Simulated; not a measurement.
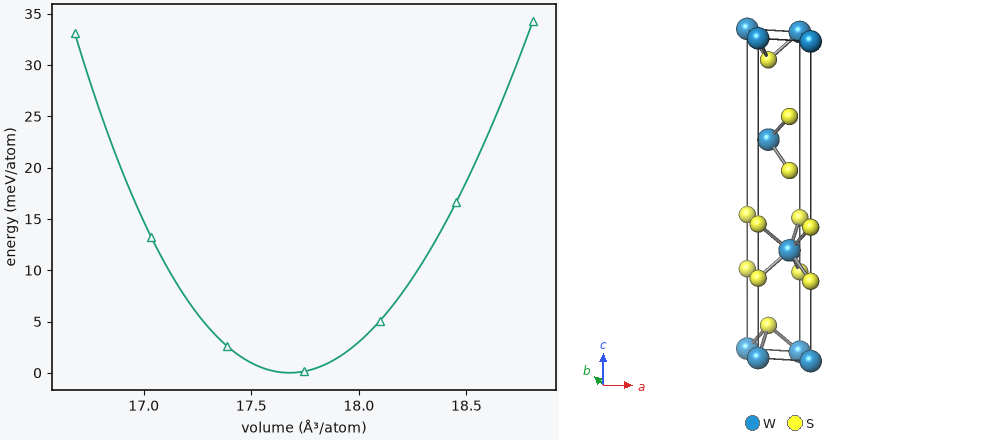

The plot gives the computed energy against volume for WS₂, space group R3m (No. 160). The conventional cell is drawn beside the plot.

Structure:
```cif
data_structure
_symmetry_space_group_name_H-M 'P 1'
_symmetry_Int_Tables_number 1
_cell_length_a 6.4274
_cell_length_b 6.4274
_cell_length_c 6.4274
_cell_angle_alpha 28.443
_cell_angle_beta 28.443
_cell_angle_gamma 28.443
_cell_volume 53.23
loop_
_atom_site_label
_atom_site_type_symbol
_atom_site_fract_x
_atom_site_fract_y
_atom_site_fract_z
_atom_site_occupancy
W1 W 0.00000 0.00000 0.00000 1
S1 S 0.58100 0.58100 0.58100 1
S2 S 0.75030 0.75030 0.75030 1
```

How it was computed, with an electronic-structure code: plane-wave DFT, no spin polarisation; energies at scaled volumes of the given cell, shape and fractions fixed, counted from the fit's minimum, third-order Birch-Murnaghan fit. Level: PBEsol.

k mesh 10×10×10; occupations Fermi–Dirac; smearing width 0.05 eV; potentials built-in PAW; wave cutoff 420 eV; density cutoff 1680 eV.

From this curve and the settings, what does the calculation give for the pressure at the same points?

The pressure falls from 11.20 GPa at volume 16.68 Å³/atom to −9.18 GPa at 18.81 Å³/atom, and changes sign near 17.68 Å³/atom.

```csv
volume (Å³/atom),pressure (GPa)
16.68,11.20
17.03,6.83
17.39,2.90
17.74,-0.63
18.10,-3.79
18.45,-6.63
18.81,-9.18
```

Note: the atomic fractions, and in a volume scan the shape, are frozen while scaling, which makes layered, chain and framework solids too stiff.

Cost: a run of the PBEsol equation of state behind this (3 atoms in its input) took 54 s on one thread of Intel Xeon at 2.3 GHz. The host was shared, so the time is rough. The program was a development build.
